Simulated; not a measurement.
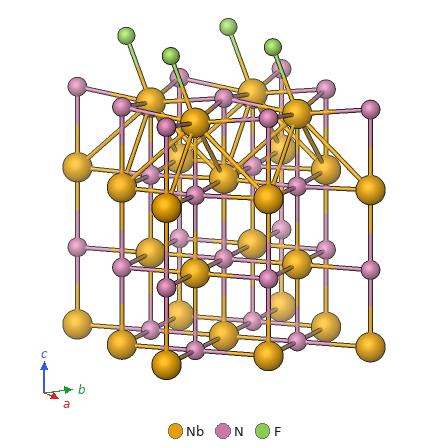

System: F lifted off a slab of content Nb₄N₄. The picture shows the slab (repeated in the plane, vacuum cut away).

Structure:
```
CELL_PARAMETERS angstrom
3.09750 0.00000 0.00000
0.00000 3.09750 0.00000
0.00000 0.00000 25.57070
ATOMIC_POSITIONS crystal
Nb 0.00000 0.00000 0.33241
N 0.50000 0.50000 0.33241
Nb 0.50000 0.50000 0.41807
N 0.00000 0.00000 0.41807
Nb 0.00000 0.00000 0.50684
N 0.50000 0.50000 0.50451
Nb 0.50000 0.50000 0.58500
N 0.00000 0.00000 0.59628
F 0.33333 0.33333 0.65699
```

Input of one of the runs behind the figure:
```
crystal:
  lattice:
    - [3.0974787948, 0.0, 0.0]
    - [0.0, 3.0974787948, 0.0]
    - [0.0, 0.0, 25.5707447811]
  atoms:
    - { symbol: Nb, position: [0.0, 0.0, 0.3324111234] }
    - { symbol: "N", position: [0.5, 0.5, 0.3324111234] }
    - { symbol: Nb, position: [0.5, 0.5, 0.4180655805] }
    - { symbol: "N", position: [0.0, 0.0, 0.4180655805] }
    - { symbol: Nb, position: [0.0, 0.0, 0.5068370839] }
    - { symbol: "N", position: [0.5, 0.5, 0.5045062838] }
    - { symbol: Nb, position: [0.5, 0.5, 0.5849961899] }
    - { symbol: "N", position: [0.0, 0.0, 0.5962768141] }
    - { symbol: F, position: [0.3333333333, 0.3333333333, 0.6843602416] }
basis:
  ecutwfc: 420
kpoints:
  mp_grid: { grid: [9, 9, 1] }
hamiltonian:
  xc: pbesol
scf:
  occupations: { method: gaussian, width: 0.1 }
output:
  forces: true
  stress: true
  eigenvalues: true
efield:
  axis: 3
  dipole_correction: true
  ramp_width: 0.04
```

Launched with:
```bash
dft run input.yaml --threads 2 --pin off --max-ram 5120MiB --backend cpu --events-out ev --progress --plain --runs-dir out
```

How it was computed, with an electronic-structure code: energy and normal force of an adatom against its height over the highest atom of the given rigid slab, above the lowest point of a coarse grid of places, energies count from that point, plane waves with PAW datasets, Γ-centred k mesh. Level: PBEsol, no spin polarisation.

| setting | value |
| --- | --- |
| wave cutoff | 420 eV |
| k mesh | 9×9×1 |
| occupations | Gaussian |
| smearing width | 0.1 eV |
| boundary | dipole corrected |
| adsorbate | F |

Describe the result: the energy against height. The height takes the values 1.002, 1.252, 1.552, 1.852, 2.252, 2.752, 3.552, 4.552 Å.

The energy is 5.816 eV at height 1.002 Å and 3.607 eV at 4.552 Å; the lowest computed point is at height 1.552 Å (0.000 eV), and no other minimum shows.

```csv
height (Å),energy (eV)
1.002,5.816
1.252,1.223
1.552,0.000
1.852,0.536
2.252,1.665
2.752,2.590
3.552,3.286
4.552,3.607
```

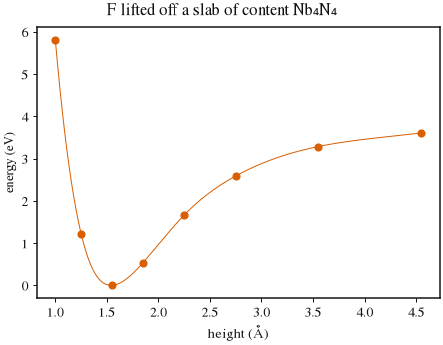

Note: atoms far too close; no spin polarisation, a magnetic state may lie lower; without spin the lifted atom lies too high; xc potential rough in thin density.

Wall time of the runs with 9 atoms in the input: PBEsol single point (7 runs), 27 to 87 s each; PBEsol relaxation, 2.7 min. They ran on 2 threads of Arm Neoverse N1. The times give a sense of scale, and aren't a controlled comparison. The hosts were shared, so the times are rough. The program was a development build.
